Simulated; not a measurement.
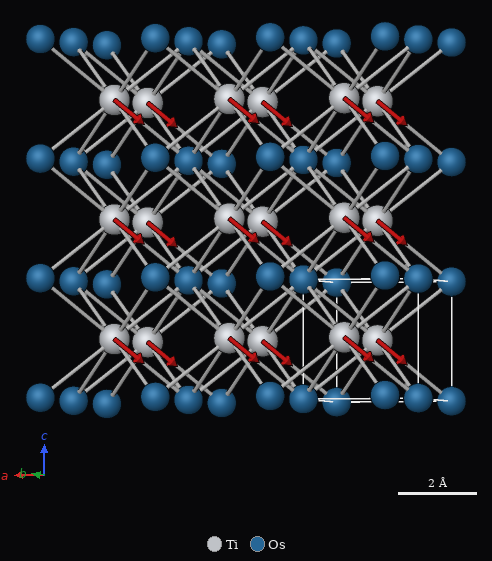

Energy scan for a crystal of TiOs (Pm-3m), in which the whole Ti sublattice is shifted rigidly, towards the nearest copy of atom 2 (Os) at 2.667 Å, all else fixed. The picture shows the reference cell. The red arrows give the direction of positive displacement. Style: ball-and-stick. Shown: the cell of the calculation, repeated 3 × 2 × 3 with one cell outlined, from a free direction.

All numbers below come from DFT PBEsol, scalar-relativistic, plane waves, PAW. (plane-wave cutoff 420 eV; k-point mesh 16 × 16 × 16; occupations gaussian; smearing width 0.15 eV; no spin polarisation). Energies (free energies at the smearing named) are counted from the cell as listed in its source, which wasn't relaxed.

Input
```yaml
crystal:
  lattice:
    - [3.08, 0.0, 0.0]
    - [0.0, 3.08, 0.0]
    - [0.0, 0.0, 3.08]
  atoms:
    - { symbol: Ti, position: [0.5, 0.5, 0.5] }
    - { symbol: Os, position: [0.0, 0.0, 0.0] }
basis:
  ecutwfc: 420
kpoints:
  mp_grid: { grid: [16, 16, 16] }
hamiltonian:
  xc: pbesol
scf:
  occupations: { method: gaussian, width: 0.15 }
output:
  forces: true
  stress: true
  eigenvalues: true
  write_density: true
  write_potential: true
  elf: true
  volumetric_format: npy
```

Run as
```bash
dft run input.yaml --threads 1 --pin off --max-ram 2560MiB --backend cpu --events-out ev --progress --plain --runs-dir out
```

### Give the energy at each point (the displacement: −0.1000, −0.0750, −0.0500, −0.0250, 0.0000, 0.0125, 0.0250, 0.0375, 0.0500, 0.0625, 0.0750, 0.0875, 0.1000 Å).

```tsv
displacement (Å)	ΔE (meV/cell)
−0.1000	35.5
−0.0750	19.9
−0.0500	8.8
−0.0250	2.2
0.0000	0.0
0.0125	0.5
0.0250	2.2
0.0375	5.0
0.0500	8.8
0.0625	13.8
0.0750	19.9
0.0875	27.1
0.1000	35.5
```

Points that are alike by symmetry were computed once.

The lowest computed point lies at the displacement 0.00 Å (0.0 meV/cell). The end points stand at 35.5 meV/cell (−0.10 Å) and 35.5 meV/cell (0.10 Å). The curvature at zero is about 7 eV/Å² per cell. The well is symmetric. At the highest point the shortest interatomic distance is 2.57 Å, against 2.67 Å in the reference. The distortion takes the space group from Pm-3m to R3m.

Run times: 9 of the runs behind this (PBEsol single point; inputs of 2 atoms) took 6.1 to 20 s of wall time each (median 15 s), on one thread of Arm Neoverse V1 or Arm Neoverse V2. The hosts were shared, and the program was a development build.
